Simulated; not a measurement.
## Electronic structure of Si16O (cell charge −1, with a compensating background) (cell with a defect) in real space

Input

```
crystal:
  lattice:
    - [0.0, 0.0, 6.3650226989]
    - [-3.8512806406, 6.6706137436, 0.0]
    - [-3.8512806405, -6.6706137437, 0.0]
  atoms:
    - { symbol: Si, position: [0.0676151386, 0.1602372716, 0.3204745431], spin: 0.077 }
    - { symbol: Si, position: [0.0653652128, 0.6666666667, 0.3333333333] }
    - { symbol: Si, position: [0.0676151386, 0.1602372716, 0.8397627284], spin: 0.077 }
    - { symbol: Si, position: [0.0676151386, 0.6795254569, 0.8397627284], spin: 0.077 }
    - { symbol: Si, position: [0.5664408769, 0.8304647928, 0.1695352072], spin: 0.077 }
    - { symbol: Si, position: [0.5664408769, 0.3390704144, 0.1695352072], spin: 0.077 }
    - { symbol: Si, position: [0.5664408769, 0.8304647928, 0.6609295856], spin: 0.077 }
    - { symbol: Si, position: [0.5675152887, 0.3333333333, 0.6666666667] }
    - { symbol: Si, position: [0.4323848614, 0.1602372716, 0.3204745431], spin: 0.077 }
    - { symbol: Si, position: [0.4346347872, 0.6666666667, 0.3333333333] }
    - { symbol: Si, position: [0.4323848614, 0.1602372716, 0.8397627284], spin: 0.077 }
    - { symbol: Si, position: [0.4323848614, 0.6795254569, 0.8397627284], spin: 0.077 }
    - { symbol: Si, position: [0.9335591231, 0.8304647928, 0.1695352072], spin: 0.077 }
    - { symbol: Si, position: [0.9335591231, 0.3390704144, 0.1695352072], spin: 0.077 }
    - { symbol: Si, position: [0.9335591231, 0.8304647928, 0.6609295856], spin: 0.077 }
    - { symbol: Si, position: [0.9324847113, 0.3333333333, 0.6666666667] }
    - { symbol: O, position: [0.25, 0.0, 0.0], spin: 0.077 }
  host:
    lattice:
      - [3.8512806406, 0.0, 0.0]
      - [-1.9256403203, 3.3353068718, 0.0]
      - [0.0, 0.0, 6.3650226989]
    atoms:
      - { symbol: Si, position: [0.3333333333, 0.6666666667, 0.0629309398] }
      - { symbol: Si, position: [0.6666666667, 0.3333333333, 0.5629309398] }
      - { symbol: Si, position: [0.3333333333, 0.6666666667, 0.4370690602] }
      - { symbol: Si, position: [0.6666666667, 0.3333333333, 0.9370690602] }
total_charge: -1
basis:
  ecutwfc: 420
  xc_grid: 2
kpoints:
  mp_grid: { grid: [3, 3, 3], shift: [0.0, 0.0, 0.0] }
hamiltonian:
  xc: pbe
scf:
  occupations: { method: gaussian, width: 0.02 }
output:
  forces: true
  stress: false
  eigenvalues: true
  populations: true
  charged_corrections:
    defect_position: [0.25, 0.0, 0.0]
    epsilon: [[12.6179, 0.0, 0.0], [0.0, 12.6179, 0.0], [0.0, 0.0, 13.7067]]
  write_density: true
  write_potential: true
  elf: true
  volumetric_format: npy
magnetization:
  spin_polarized: true
relax:
  adjacent_minimum: "off"
  f_tol: 0.025
  max_steps: 45
```

Launched as:

```sh
dft run input.yaml --threads 4 --pin off --max-ram 10240MiB --backend cpu --events-out ev --progress --plain --runs-dir out
```

The fields are those of the relaxed geometry.

Spin-polarised.

The calculation used DFT PBE, scalar-relativistic, plane waves, PAW.

The density is the valence pseudo-density of a PAW calculation; it isn't the true density close to the nuclei.

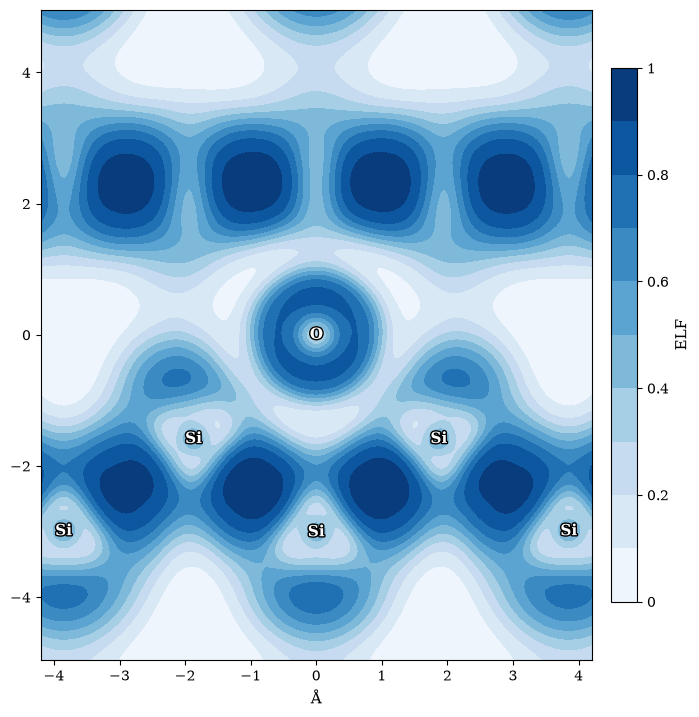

Figure 1. Electron localisation function on the (110) plane of the calculation cell.

Q: Describe what can be read from this map.

A:
- The plane passes through Si and O nuclei.
- Atoms just off the plane (Si, 0.6 Å away) can leave unmarked features too.
- Si–Si (2.36 Å): the ELF peaks at about 0.95 between the atoms.
- Si–O (2.45 Å): the ELF is about 0.25 at the midpoint (no shared electron pair shows on this line).
- Si–Si (2.44 Å): the ELF peaks at about 0.95 between the atoms.

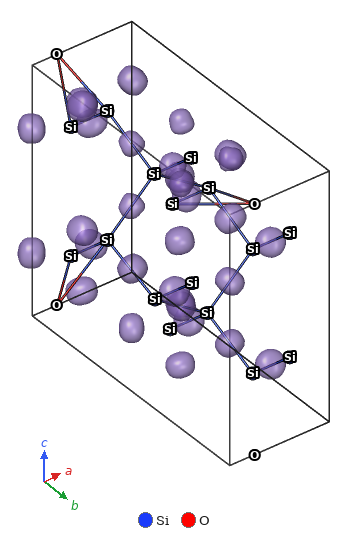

Figure 2. Isosurface of the electron localisation function at 0.9 (purple), seen at an oblique angle. Only the valence region is drawn (cores and ρ < 0.01 e/Å³ removed). Sticks mark near contacts.

Q: Identify the bonds, lone pairs and shells in this picture.

A: The ELF exceeds this value in 32 regions between bonded Si–Si atoms, counted in one cell of 17 atoms. Any copies at cell faces, edges or corners count once. Along the contacts the grid gives the following. Si–Si (2.34 Å): the ELF peaks at about 0.95 between the atoms.

Q: Metal or insulator at this level of theory?

A: It has no gap at the Fermi level in this calculation.

Timing: the PBE relaxation behind this (17 atoms in its input) took 48 s (wall time) on 4 threads of Intel Xeon at 2.5 GHz (Skylake/Cascade Lake), with a peak memory of 0.82 GiB. The machine was shared with other jobs. The program was a development build.
